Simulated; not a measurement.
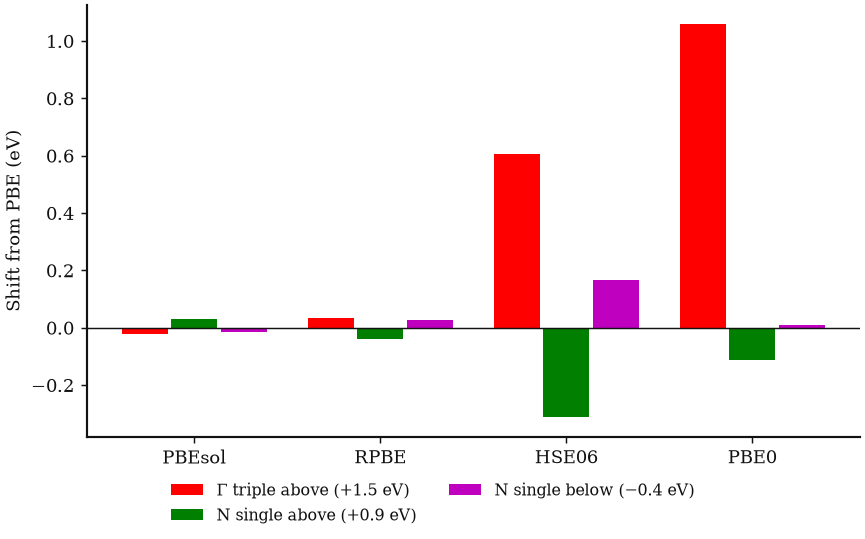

Levels near the Fermi level of bcc Hf, space group Im-3m (No. 229), 1 atom in the primitive cell (cubic a = 3.610 Å), a metal, by five methods on one cell, as shifts from PBE. Each level is counted from the Fermi level of its run and named by k point, degeneracy (spin aside) and side; the legend gives its PBE energy. The cell is at −5 GPa in PBE.

Question: Which method departs most from PBE, and how?

Answer: PBE0: it moves Γ triple above by +1.06 eV, N single above by −0.11 eV and N single below by +0.01 eV.

| method | Γ triple above (eV) | N single above (eV) | N single below (eV) |
| --- | --- | --- | --- |
| PBE | 1.48 | 0.88 | −0.42 |
| PBEsol | 1.46 | 0.91 | −0.44 |
| RPBE | 1.51 | 0.84 | −0.40 |
| HSE06 | 2.08 | 0.57 | −0.26 |
| PBE0 | 2.54 | 0.77 | −0.41 |

Settings. PBE: built-in PAW, 10×10×10 k mesh, 420 eV cutoff, Fermi-Dirac smearing of 0.05 eV. PBEsol: built-in PAW, 10×10×10 k mesh, 420 eV cutoff, Fermi-Dirac smearing of 0.05 eV. RPBE: built-in PAW, 10×10×10 k mesh in the self-consistent step, 420 eV cutoff, cold smearing of 0.1 eV. HSE06: built-in PAW, 6×6×6 k mesh, 420 eV cutoff, Fermi-Dirac smearing of 0.05 eV. PBE0: built-in PAW, 6×6×6 k mesh, 420 eV cutoff, Fermi-Dirac smearing of 0.05 eV. No run carries moments or holds spin-orbit coupling.

Spin-orbit coupling is left out, which matters for Hf. This isn't the form of Hf at room conditions, which is hcp. PBEsol, RPBE, HSE06 and PBE0: the PAW data sets were made with another functional. HSE06 and PBE0: the k mesh is coarse, so the values aren't converged, least of all with exact exchange. PBE0: unscreened exact exchange wrongly thins out the states at the Fermi level of a metal. The meshes or smearings differ, which moves the Fermi levels by some hundredths of an eV or more.

Cost: 5 timed runs behind this took 1.3 to 19 s of wall time each (median 5.5 s), on 1 to 2 threads of various AMD EPYC, Arm Neoverse and Intel Xeon processors, plus one NVIDIA H100 GPU for one of the runs. For example: PBE single point, 1.3 s on one thread; PBEsol single point, 5.5 s on 2 threads; HSE06 single point, 10 s on one NVIDIA H100 GPU, with 2 threads; PBE0 single point, 19 s on 2 threads. Each time covers all that its run computed. The hosts were shared with other jobs. The program was a development build.
